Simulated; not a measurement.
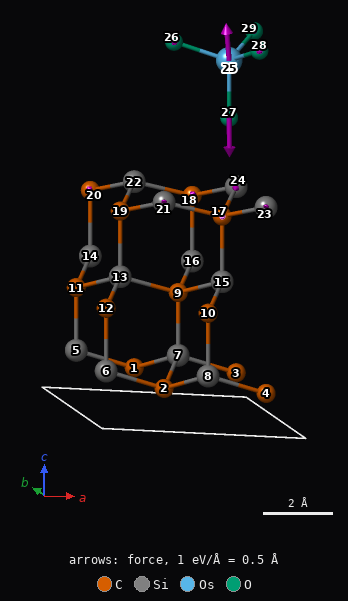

Starting geometry of a slab of composition Si12OsC12O4 (cut from the F-43m phase) with the computed forces as purple arrows. Style: ball-and-stick. Shown: the cell of the calculation, outlined in the plane, without the vacuum (origin shifted), slightly off an axis.

Case: 1 OsO4 a cell, donor, over a bridge C-Si site. The slab is the (1 1 1) face of SiC with OsO4 on it. 12 atoms are held fixed.

Computed with DFT PBE+D3(BJ), scalar-relativistic, plane waves, PAW. Settings: plane-wave cutoff 420 eV; k-point mesh 3 × 3 × 1; occupations gaussian; smearing width 0.05 eV; no spin polarisation; dipole correction; atoms relaxed in a fixed cell; force threshold 0.04 eV/Å; at most 100 steps.

What follows when this structure is relaxed?

Answer. It isn't relaxed: the largest force vector, on O27, is 2.40 eV/Å. The final displacements have little in common with the starting forces (cosine between the two patterns −0.03). The atom that moves furthest is O26 (3.07 Å at 24° to the normal (−c side)). By element the largest moves are O 3.07 Å, Os 1.45 Å, Si 0.21 Å, C 0.08 Å. The lattice vectors keep their values. Near-neighbour distances that change, for instance: Si21–O26 4.729 → 1.647 Å, Si23–O28 4.605 → 1.647 Å, Si24–O27 2.419 → 1.647 Å, Os25–O26 1.720 → 1.946 Å. New near contacts form: Si21–O26 (4.73 → 1.65 Å), Si23–O28 (4.61 → 1.65 Å), Si24–O27 (2.42 → 1.65 Å). Bond angles that change, for instance: O26–Os25–O27 109.5° → 91.9°, O26–Os25–O29 109.5° → 123.9°, Si13–C19–Si22 106.3° → 98.5°. After 39 geometry steps the energy has fallen by 6.010 eV per cell of the calculation. Largest force component left free by the constraints: 2.4 eV/Å at the start, 0.0075 eV/Å at the end. The run may lie on a higher electronic state than the lowest, so the end point isn't shown to be the ground-state structure.

Limits of the set-up: the periodic images lie only 6.1 Å apart, so the values are limited by the cell's size.

Time and hardware: the PBE+D3(BJ) relaxation behind this (29 atoms in its input) took 29 min of wall time on 2 threads of Arm Neoverse V1, with a peak memory of 1.6 GiB. Command: `dft run input.yaml --threads 2 --pin off --max-ram 5120MiB --backend cpu --events-out ev --progress --plain --runs-dir out`. The host was shared, and the program was a development build.
